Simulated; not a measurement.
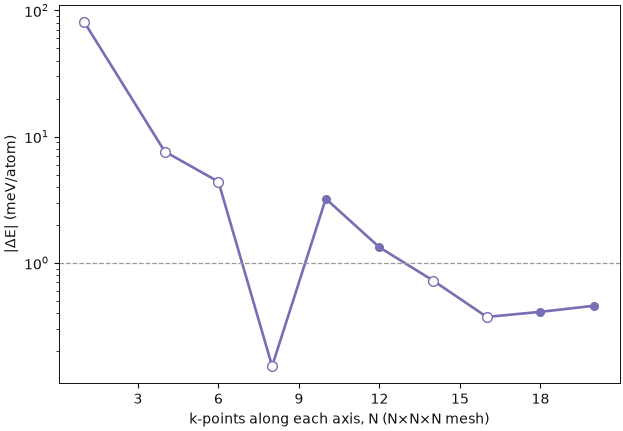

One cell, run at 11 values of the k-point mesh.
System: Al₃Ru₂ (I4/mmm, 5 atoms in the cell).
Method: DFT PBE, scalar-relativistic, plane waves, PAW; cutoff 420 eV, Gaussian smearing of 0.1 eV.
ΔE is the free energy less its value at the densest setting, 24×24×24.
Dashed lines or grey bands mark the tolerance: 1 meV/atom.
On logarithmic panels, open markers lie below the reference value and filled ones above.

Question: What is enough for the free energy to 1 meV/atom?

Answer: The free energy is within 1 meV/atom of the densest setting's value from 14×14×14 on. The agreement at 8×8×8 is by chance. It is off by 81 meV/atom at 1×1×1, 0.15 meV/atom at 8×8×8 and 1.3 meV/atom at 12×12×12. The system is metallic at this level.

Time and hardware: 11 timed runs behind this (PBE single point; inputs of 5 atoms) needed 0.65 to 72 s of wall time each (median 12 s), on one thread of Arm Neoverse V1 or Intel Xeon at 2.7 GHz. The hosts were shared, and the program was a development build.
